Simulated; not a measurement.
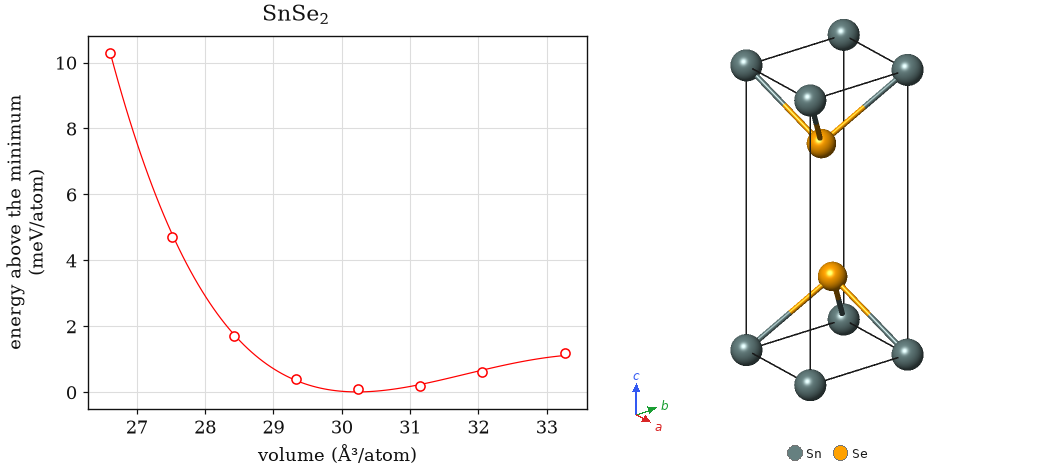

The figure shows the energy above the minimum against volume for SnSe₂, space group P-3m1 (No. 164). The conventional cell is drawn beside the plot.

The given structure:
```
CELL_PARAMETERS angstrom
3.87175 0.00000 0.00000
-1.93587 3.35303 0.00000
0.00000 0.00000 6.98808
ATOMIC_POSITIONS crystal
Sn 0.00000 0.00000 0.00000
Se 0.33333 0.66667 0.22815
Se 0.66667 0.33333 0.77185
```

Calculation: third-order Birch-Murnaghan fit to density functional energies at scaled volumes of the given relaxed cell, shape and atoms relaxed at each volume (as far as symmetry leaves them free); energies count from the fitted minimum; plane waves with PAW datasets, Γ-centred k mesh. Level: PBE, no spin polarisation.

- wave cutoff: 420 eV
- k mesh: 12×12×4
- occupations: Gaussian
- smearing width: 0.02 eV

From this curve and the settings, what does the calculation give for the pressure and gap on the k mesh at the same points?

The pressure falls from 1.35 GPa at volume 26.611 Å³/atom to −0.08 GPa at 33.264 Å³/atom. The gap on the k mesh stays open and runs from 0.658 eV at volume 26.611 Å³/atom to 0.749 eV at 33.264 Å³/atom.

```csv
volume (Å³/atom),pressure (GPa),gap on the k mesh (eV)
26.611,1.35,0.658
27.518,0.76,0.695
28.426,0.40,0.680
29.333,0.17,0.681
30.240,0.01,0.701
31.147,-0.06,0.714
32.054,-0.09,0.730
33.264,-0.08,0.749
```

Note: pressure derivative unusual.

Wall times with 3 atoms in the input, where recorded: PBE fixed-volume relaxation (7 runs), 39 to 56 s each; PBE cell relaxation, 79 s. They ran on one thread of Arm Neoverse V2. Launch command: `dft run input.yaml --threads 1 --pin off --max-ram 2560MiB --backend cpu --events-out ev --progress --plain --runs-dir out`. This isn't a like-for-like benchmark. The hosts were shared, and the program was a development build.
